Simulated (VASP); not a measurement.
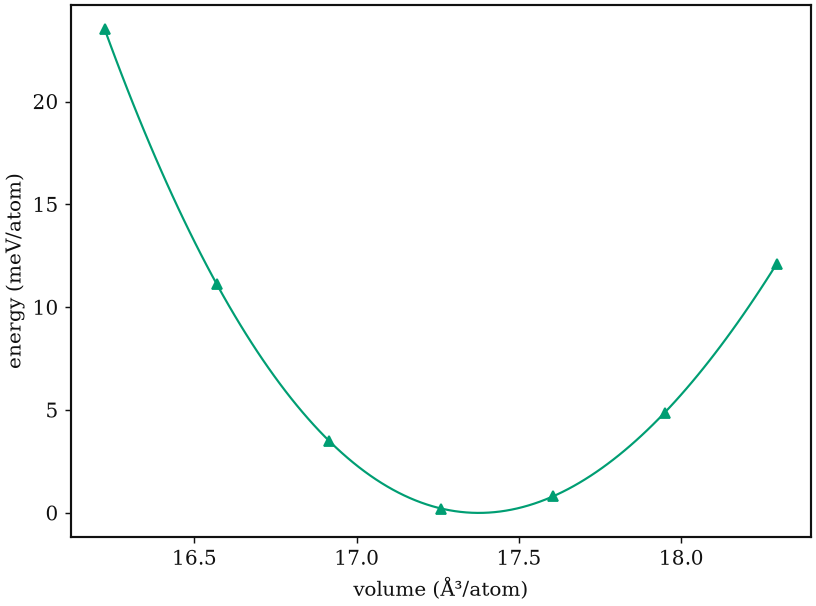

Plotted: energy against volume for ScCu, space group Pm-3m (No. 221).

The given structure:
```yaml
crystal:
  lattice:
    - [3.25600, 0.00000, 0.00000]
    - [0.00000, 3.25600, 0.00000]
    - [0.00000, 0.00000, 3.25600]
  atoms:
    - { symbol: Cu, position: [0.00000, 0.00000, 0.00000] }
    - { symbol: Sc, position: [0.50000, 0.50000, 0.50000] }
```

Computed with VASP 6.6.1: plane-wave DFT, no spin polarisation; energies at scaled volumes of the given cell, shape and fractions fixed, counted from the fit's minimum, third-order Birch-Murnaghan fit. Level: PBE.

- k mesh: 8×8×8
- occupations: Fermi–Dirac
- smearing width: 0.05 eV
- potentials: VASP PAW PBE potentials, recommended
- wave cutoff: 520 eV

This calculation gives: equilibrium volume 17.38 Å³/atom and bulk modulus 87.5 GPa.

Now Cu is replaced by Ru on all its sites, which gives ScRu in the same structure. Predict the effect.

The equilibrium volume falls from 17.38 to 16.59 Å³/atom (−4.5 %) and the bulk modulus rises from 87.5 to 142.2 GPa (+63 %).

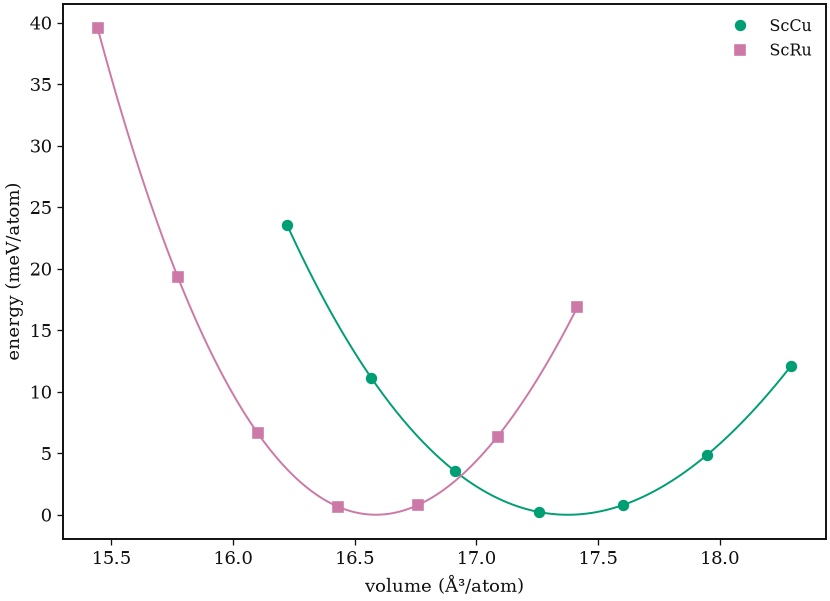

The two results together.

V0 and the bulk modulus come from third-order Birch–Murnaghan fits.

Wall-clock times with 2 atoms in the input: PBE single point (2 runs), 12 s each; PBE equation of state (14 runs), 11 s to 3 min each. They ran on one MPI rank of Intel Xeon Platinum 8375C (Ice Lake) or Intel Xeon Platinum 8488C (Sapphire Rapids). Launch command: `mpirun -np 1 vasp_std > vasp.out`. This isn't a like-for-like benchmark. The hosts were shared with other jobs, which can slow a run.
